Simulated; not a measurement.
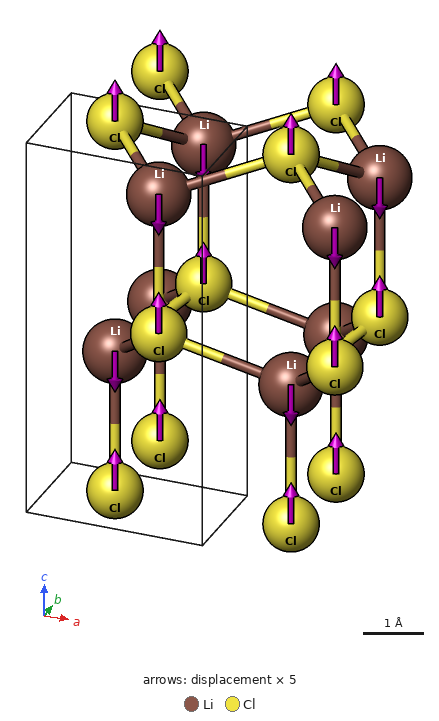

A symmetric starting cell of LiCl. The purple arrows show how the atoms are displaced (without the part that the change of the cell carries along), magnified 5 times. Besides, the cell is strained by −3.1 % along c and −0.1 % across it (volume −3.3 %). The picture is a ball-and-stick view of the cell of the calculation, repeated 2 × 2 × 1 with one cell outlined, seen slightly off an axis.

Theory: DFT PBE, scalar-relativistic, plane waves, PAW. Settings: plane-wave cutoff 420 eV; k-point mesh 9 × 9 × 4; occupations gaussian; smearing width 0.02 eV; no spin polarisation.

Describe the displacements and the computed response.

Atoms are displaced by 0.15 Å relative to the cell. No relaxation follows. The starting cell wasn't computed here and needn't be at equilibrium, so the pressure needn't be due to the change alone. Near-neighbour distances before and after: Cl–Li 2.397 → 2.032 to 2.494 Å. The space group stays P6_3mc (No. 186). The pressure is 2.9 GPa (not all of it need come from the change, since the unchanged cell can be under pressure at this level too). The principal stresses (compression positive) are 10.4 GPa along c and −0.8 GPa across it. The largest forces, 1.5 eV/Å, act on Li and Cl. The forces point straight back along the displacements (cosine −1.00).

The PBE single point behind this (4 atoms in its input) took 7.9 s on one thread (processor not recorded). Command: `dft run input.yaml --threads 1 --pin off --max-ram 1331MiB --backend cpu --events-out ev --progress --plain --runs-dir out`. The program was a development build.
